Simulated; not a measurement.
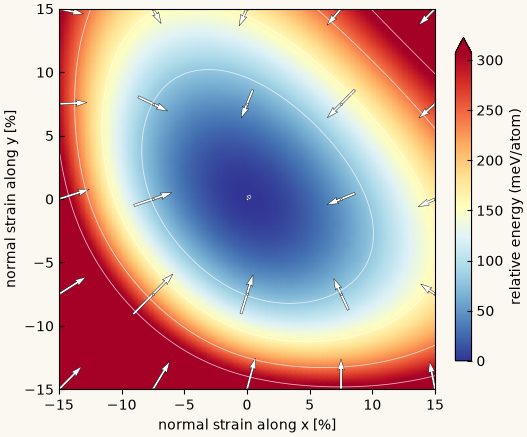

Energy landscape of ZnInGaO₄ (R3m, No. 160; 7 atoms in the cell). The energy is mapped over two homogeneous strains. The first coordinate is: normal strain along x; the second: normal strain along y. Nothing is relaxed (fractional coordinates fixed). Grid: 5 × 5 points. Energies are in meV/atom, from the lowest grid point. The band gap closes in part of the range. Level of theory: DFT PBEsol, scalar-relativistic, plane waves, PAW. Settings: cutoff 520 eV, k-mesh 9×9×9, gaussian smearing 0.05 eV, no spin polarisation.

In the figure: a smooth colour map with a few white contour lines, dots at the grid points, arrows along the force (downhill), their lengths compressed, one colour for all values above the top of the scale. Between grid points the surface is interpolated. 

### What does the map say about the system?

The lowest grid point is at normal strain along x = 0.0 %, normal strain along y = 0.0 %. No other kind of well shows on this grid. The highest grid point, normal strain along x = −15.0 %, normal strain along y = −15.0 %, lies 1158 meV/atom above the lowest. Round the minimum the valley is somewhat tilted: raising normal strain along x shifts the best value of normal strain along y downwards (coupling k₁₂/√(k₁₁k₂₂) about 0.4).

The input of one point:

```yaml
crystal:
  lattice:
    - [1.6576127783, 0.9570231837, 8.5837554507]
    - [-1.6576127783, 0.9570231837, 8.5837554507]
    - [0.0, -1.9140463675, 8.5837554507]
  atoms:
    - { symbol: Zn, position: [0.2186845786, 0.2186845786, 0.2186845786] }
    - { symbol: In, position: [0.0029444925, 0.0029444925, 0.0029444925] }
    - { symbol: Ga, position: [0.7871297805, 0.7871297805, 0.7871297805] }
    - { symbol: O, position: [0.2951124701, 0.2951124701, 0.2951124701] }
    - { symbol: O, position: [0.7112454058, 0.7112454058, 0.7112454058] }
    - { symbol: O, position: [0.1211663978, 0.1211663978, 0.1211663978] }
    - { symbol: O, position: [0.8637178747, 0.8637178747, 0.8637178747] }
basis:
  ecutwfc: 520.0
kpoints:
  mp_grid: { grid: [9, 9, 9] }
hamiltonian:
  xc: pbesol
  pseudopotentials: { kind: paw, paw: { folder: soft_1 } }
scf:
  occupations: { method: gaussian, width: 0.05 }
output:
  forces: true
  stress: true
  eigenvalues: true
```

The whole map (25 points run) took 37 min on 2 threads of Arm Neoverse N1 (shared host).
